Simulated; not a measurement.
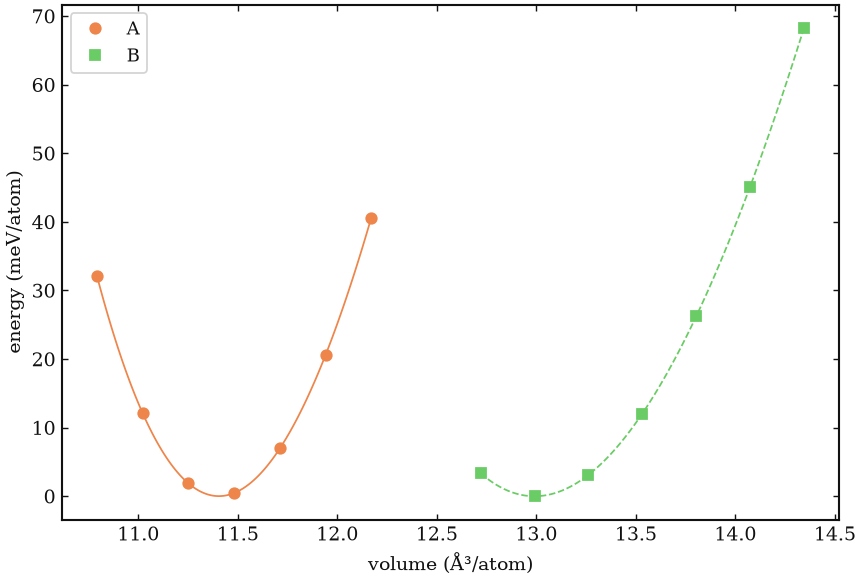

The figure compares two calculations of the energy against volume, each curve from its own zero. The first is for LuN, space group Fm-3m (No. 225).

The cell holds 2 atoms.

How it was computed, with an electronic-structure code: all-electron LAPW DFT, no spin polarisation; energies at scaled volumes of the given cell, shape and fractions fixed, counted from the fit's minimum, third-order Birch-Murnaghan fit. Level: PBEsol.

- k mesh: 10×10×10
- occupations: Fermi–Dirac
- smearing width: 0.05 eV
- potentials: all electron LAPW, scalar relativistic
- program settings: basis error eV/atom 0.001

In the second, Lu is replaced by Hf on all its sites, which gives HfN in the same structure.

Which of A and B is the second calculation, and what did the change do?

A. The equilibrium volume falls from 12.99 to 11.40 Å³/atom (−12 %) and the bulk modulus rises from 183 to 284 GPa (+55 %).

V0 and the bulk modulus come from third-order Birch–Murnaghan fits.

Time and hardware: of two timed runs behind this (PBEsol equation of state; inputs of 2 atoms), the shorter took 75 s of wall time and the longer 96 s, on one thread of AMD EPYC 7R13 (Zen 3) or Arm Neoverse V2. The hosts were shared, and the program was a development build.
